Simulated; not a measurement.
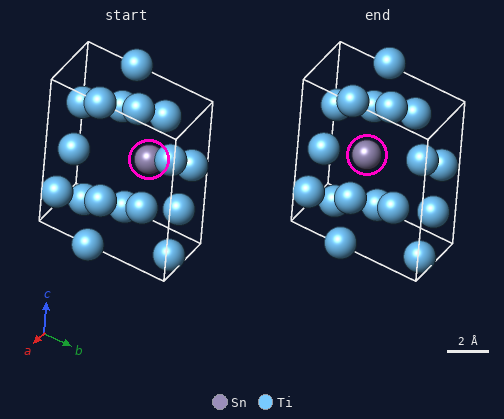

The two relaxed end points of a path for a defect cell of composition Ti₁₄Sn (15 atoms in the cell). A spheres-only model of the simulation cell (origin moved), seen slightly off an axis. The moving atom is ringed, with any periodic copies.

Method: DFT PBE, scalar-relativistic, plane waves, PAW.

Input
```yaml
crystal:
  lattice:
    - [4.112035046, 4.112035046, -4.112035046]
    - [-4.112035046, -4.112035046, -4.112035046]
    - [-4.112035046, 4.112035046, 4.112035046]
  atoms:
    - { symbol: Sn, position: [0.2687383666, 0.7312616334, 0.0] }
    - { symbol: Ti, position: [0.7338554361, 0.2661445639, 0.0] }
    - { symbol: Ti, position: [0.7460048122, 0.7399333145, 0.4859381267] }
    - { symbol: Ti, position: [0.0145231143, 0.7634161505, 0.251990758] }
    - { symbol: Ti, position: [0.227828555, 0.4801013487, 0.2566369324] }
    - { symbol: Ti, position: [0.4885746074, 0.2374676436, 0.251990758] }
    - { symbol: Ti, position: [0.7765355837, 0.0288083773, 0.2566369324] }
    - { symbol: Ti, position: [0.003208493, -0.003208493, 0.0] }
    - { symbol: Ti, position: [0.5198986513, 0.772171445, 0.7433630676] }
    - { symbol: Ti, position: [0.7625323564, 0.5114253926, 0.748009242] }
    - { symbol: Ti, position: [-0.007168281, 0.5023738526, 0.4952055716] }
    - { symbol: Ti, position: [0.2600666855, 0.2539951878, 0.5140618733] }
    - { symbol: Ti, position: [0.4976261474, 0.007168281, 0.5047944284] }
    - { symbol: Ti, position: [-0.0288083773, 0.2234644163, 0.7433630676] }
    - { symbol: Ti, position: [0.2365838495, -0.0145231143, 0.748009242] }
basis:
  ecutwfc: 420
  xc_grid: 2
kpoints:
  mp_grid: { grid: [4, 4, 4], shift: [0.5, 0.5, 0.5] }
hamiltonian:
  xc: pbe
scf:
  occupations: { method: gaussian, width: 0.1 }
output:
  forces: true
neb:
  images: 5
  f_tol: 0.05
  max_iterations: 70
  order_check: false
  final_atoms:
    - { symbol: Sn, position: [0.4812567621, 0.5187432379, 0.0] }
    - { symbol: Ti, position: [0.7467836125, 0.2532163875, 0.0] }
    - { symbol: Ti, position: [0.757165697, 0.7476240419, 0.5047897389] }
    - { symbol: Ti, position: [-0.0125321441, 0.738574373, 0.2519926894] }
    - { symbol: Ti, position: [0.2300966217, 0.4778219067, 0.2566336122] }
    - { symbol: Ti, position: [0.5134183164, 0.2645248335, 0.2519926894] }
    - { symbol: Ti, position: [0.7788117055, 0.0265369904, 0.2566336122] }
    - { symbol: Ti, position: [0.0161547085, -0.0161547085, 0.0] }
    - { symbol: Ti, position: [0.5221780933, 0.7699033783, 0.7433663878] }
    - { symbol: Ti, position: [0.7354751665, 0.4865816836, 0.7480073106] }
    - { symbol: Ti, position: [0.0039910939, 0.5100642279, 0.5140553218] }
    - { symbol: Ti, position: [0.2523759581, 0.242834303, 0.4952102611] }
    - { symbol: Ti, position: [0.4899357721, -0.0039910939, 0.4859446782] }
    - { symbol: Ti, position: [-0.0265369904, 0.2211882945, 0.7433663878] }
    - { symbol: Ti, position: [0.261425627, 0.0125321441, 0.7480073106] }
```

Command:
```bash
dft run input.yaml --threads 4 --pin off --max-ram 10240MiB --backend cpu --events-out ev --progress --plain --runs-dir out
```

Predict the minimum-energy path and its barrier.

Answer. The barrier is about 0.78 eV in both directions, with image 3 at the top; the ends have the same energy. The Sn atom travels furthest, 2.47 Å from end to end, along [1 −1 0], on a straight line. At the highest image its nearest neighbour (Ti) is 2.84 Å away, against 2.95 Å at the start, and the surrounding atoms stand up to 0.17 Å off the mean of their end positions. The band converged in 6 iterations. The largest component of the band force went from 0.85 to 0.029 eV/Å. The climbing image converged on the top of the path. Its curvatures weren't checked.

Energies of the converged images:

| image | path (Å) | E (eV) |
| --- | --- | --- |
| 0 | 0.00 | 0.000 |
| 1 | 0.48 | 0.105 |
| 2 | 0.95 | 0.558 |
| 3 | 1.43 | 0.783 |
| 4 | 1.90 | 0.558 |
| 5 | 2.38 | 0.105 |
| 6 | 2.85 | 0.000 |

The geometry at the top of the path:

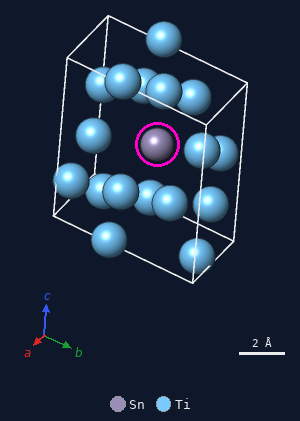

Limits of the set-up: the periodic images lie only 7.1 Å apart, so the values are limited by the cell's size.

The PBE path search behind this (15 atoms in its input) needed 21 min (wall time) on 4 threads of Arm Neoverse V2, with a peak memory of 4.1 GiB. The host was shared, and the program was a development build.
